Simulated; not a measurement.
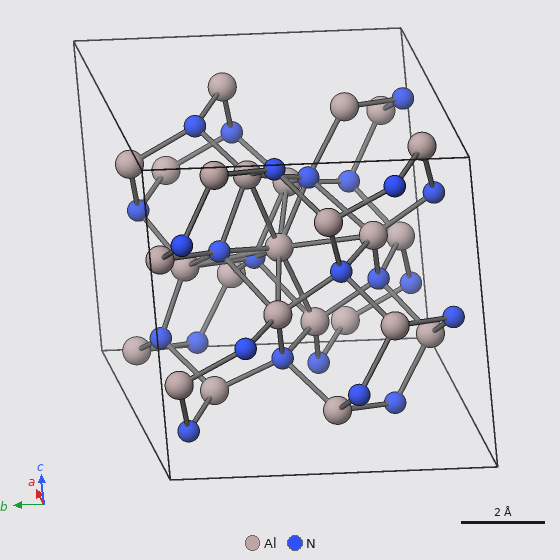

We look at a ball-and-stick model of the crystal from a general direction. Thin lines show the supercell, with boundary atoms drawn in all their periodic places. The host is AlN, in a cell of 48 sites, and the cell carries a charge of +2.

**Identify the point defect.**

An interstitial aluminium atom. It is bonded to six Al and three N (about 2.4 Å to Al, 1.8 Å to N).

Run with DFT PBE, scalar-relativistic, plane waves, PAW and these settings: a basis cut at 420 eV, a 2×2×2 mesh of k-points, Gaussian smearing of 0.01 eV, collinear spins.

**Does the cell have a net magnetic moment?**

Yes, a net moment of 1.0 μB per cell in this solution.

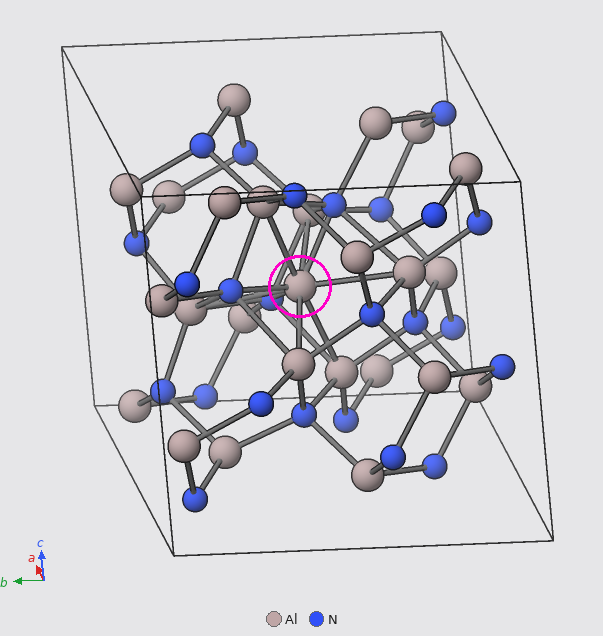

The same cell with a ring at the defect's site.

The atoms were relaxed in the host's cell with DFT PBE, scalar-relativistic, plane waves, PAW.

Time and hardware: a run of the PBE relaxation behind this (49 atoms in its input) needed 92 s of wall time on 4 threads of Arm Neoverse V2, with a peak memory of 1.6 GiB. The machine was shared, and the program was a development build.
